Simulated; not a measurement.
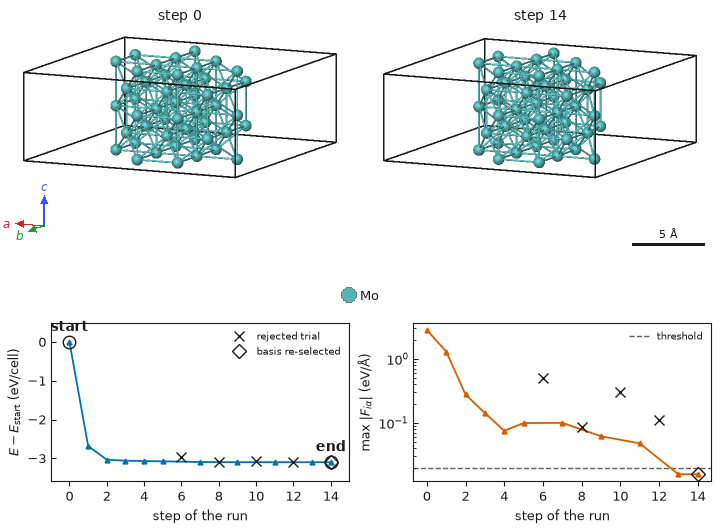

First and last geometry of a relaxation of a wire of composition Mo, with the history of the run. Style: ball-and-stick. Shown: the 2 repeat of the cell, with the vacuum cut short (origin shifted), from a free direction.

Case: wire along [0 0 1], 19 atoms a period.

All numbers below come from DFT PBEsol, scalar-relativistic, plane waves, PAW. (plane-wave cutoff 420 eV; k-point mesh 1 × 1 × 17; occupations gaussian; smearing width 0.05 eV; no spin polarisation; cell relaxed at fixed a, b, alpha, beta, gamma; force threshold 0.02 eV/Å; at most 45 steps)

**Read the history and describe the run.**

It converged. The largest move relative to the structure's centre is that of a Mo atom, 0.41 Å. Along the periodic axis the drawn cell goes c 6.259 → 6.150 Å (−1.7 %). Some distances before and after: Mo–Mo 2.710 → 2.381 Å, Mo–Mo 3.129 → 2.872 Å, Mo–Mo 3.129 → 2.892 Å, Mo–Mo 2.710 → 2.503 Å. Bond angles that change, for instance: Mo–Mo–Mo 90.0° → 104.4°, Mo–Mo–Mo 70.5° → 80.5°, Mo–Mo–Mo 125.3° → 130.2°. Over 9 accepted moves (14 points after the start) the energy falls by 3.099 eV per cell of the calculation. The largest force component goes from 2.8 to 0.016 eV/Å. The line search rejected the trial steps at points 6, 8, 10, 12 of the run, counted from 0. At 1 point the geometry stayed and the basis and grid were re-selected for the new cell (energy shift of 0.9 meV per cell of the calculation at most each time). Cost: 23 min on 4 threads of Arm Neoverse V1, on a shared host, peak memory 3.6 GiB.
